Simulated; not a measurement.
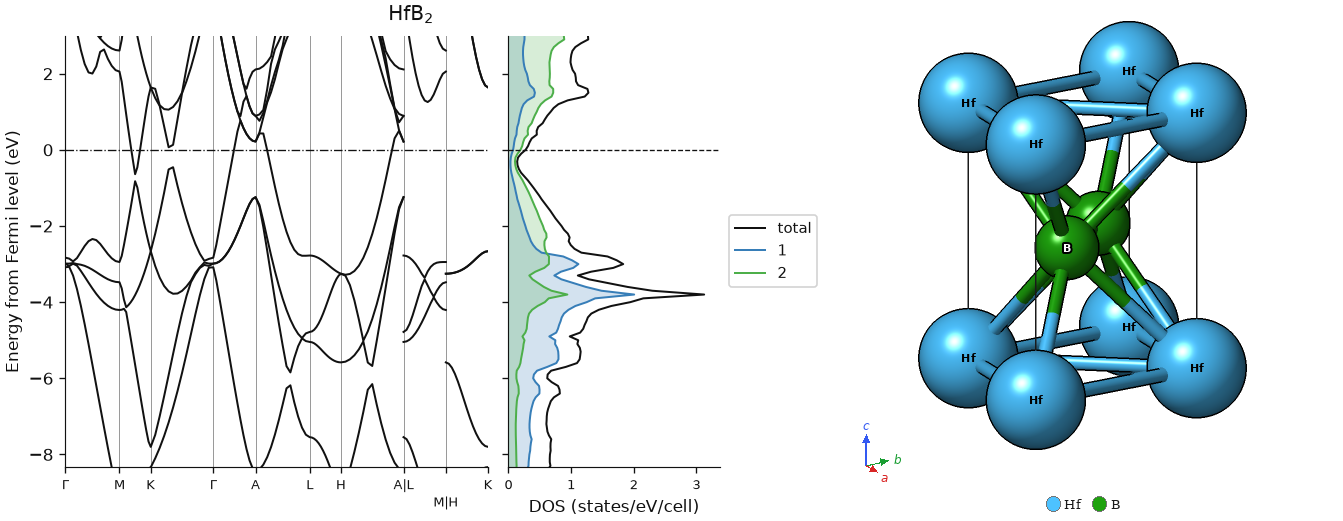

Band structure and density of states, beside the structure. Energies are counted from the Fermi level. The partial curves are projected on Löwdin-orthogonalised atomic shells.

The material is HfB2, space group P6/mmm, 3 atoms in the cell.

DFT PBE, scalar-relativistic, plane waves, PAW, no spin polarisation, 18×18×12 k mesh, 420 eV cutoff, Gaussian smearing of 0.1 eV.

Question: The numbered curves are projections. Which is which? The candidates: B 2p, Hf 5d.

Answer: 1 is B 2p; 2 is Hf 5d.

Question: Metal, semiconductor or insulator?

Answer: A metal: 2 bands cross the Fermi level along this path.

Spin-orbit coupling is left out, which matters for Hf.

Run time: a run of the PBE single point behind this (3 atoms in its input) needed 33 s on one thread of Arm Neoverse V2. The host was shared with other jobs. The program was a development build.
